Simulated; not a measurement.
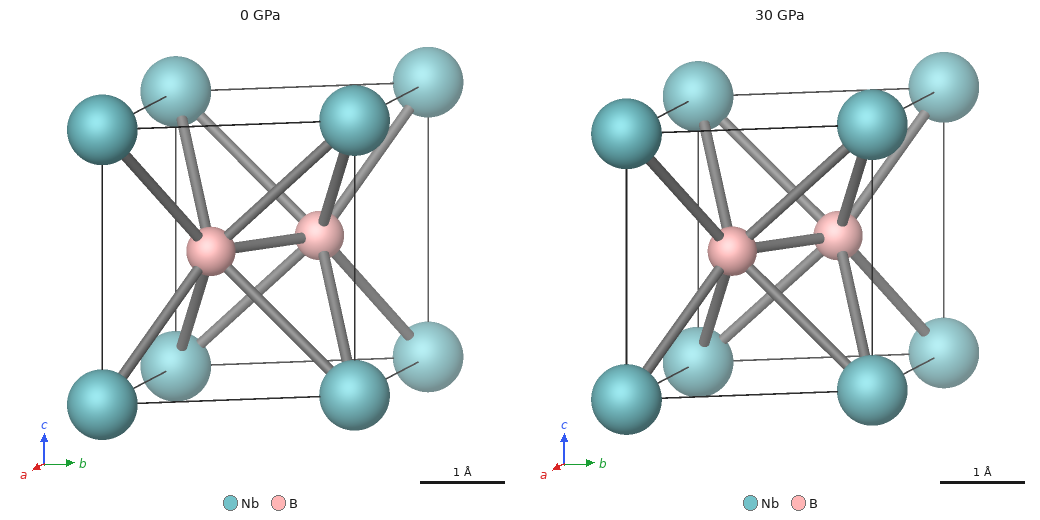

NbB2, AlB₂ type, space group P6/mmm (No. 191), relaxed (cell and atoms) under a series of hydrostatic pressures; the conventional cell is drawn at the lowest and the highest, to one scale (sticks follow a distance rule). The start was a structure as deposited in the Crystallography Open Database.

Alike in all runs: unnamed code; functional r2SCAN; potentials built-in PAW; cutoff 500 eV; k mesh 10 × 10 × 8 on the run's cell of 3 atoms; occupations fermi-dirac, width 0.05 eV; no spin polarisation; no spin-orbit coupling.

| pressure (GPa) | volume (Å³/atom) | a (Å) | c (Å) |
| --- | --- | --- | --- |
| 0.0 | 9.232 | 3.102 | 3.324 |
| 2.0 | 9.171 | 3.095 | 3.316 |
| 5.0 | 9.082 | 3.087 | 3.302 |
| 10.0 | ? | ? | ? |
| 20.0 | 8.694 | 3.046 | 3.246 |
| 30.0 | 8.475 | 3.022 | 3.214 |

Q: What equation of state do the given rows imply, and what volume does it predict for the missing row?

A: The fit gives V0 = 9.23 Å³/atom, B0 = 295 GPa and B0′ = 4.0, which puts the volume at 10.0 GPa at 8.94 Å³/atom. The run gave volume 8.943 Å³/atom; a 3.072 Å; c 3.282 Å.

Q: Which axis yields most up to 30 GPa?

A: The c axis: a −2.6 %, c −3.3 %, against −8.2 % in volume.

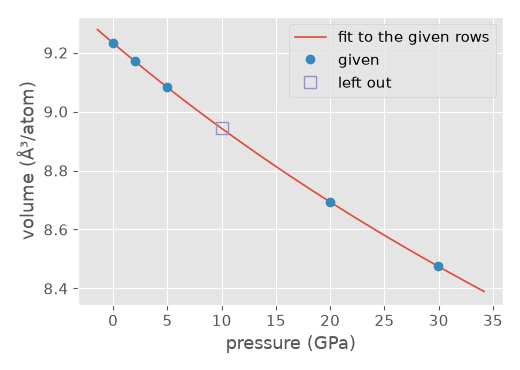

Volume against pressure, with the fit. The structure was kept in its own symmetry, so a change to another phase within this range wouldn't be seen.

Caveat: the plane-wave basis is chosen anew once the cell has moved, so the energies of steps on either side of that aren't comparable; the PAW data sets were made with another functional, which shifts forces and pressure a little.

Timing: 6 timed runs behind this (r2SCAN cell relaxation; inputs of 3 atoms) took 7.3 to 11 s of wall time each (median 8.9 s), on 2 threads of Arm Neoverse V2. Launch command: `dft run input.yaml --threads 2 --pin off --max-ram 5632MiB --backend cpu --events-out ev --progress --plain --runs-dir out`. The hosts were shared, and the program was a development build.
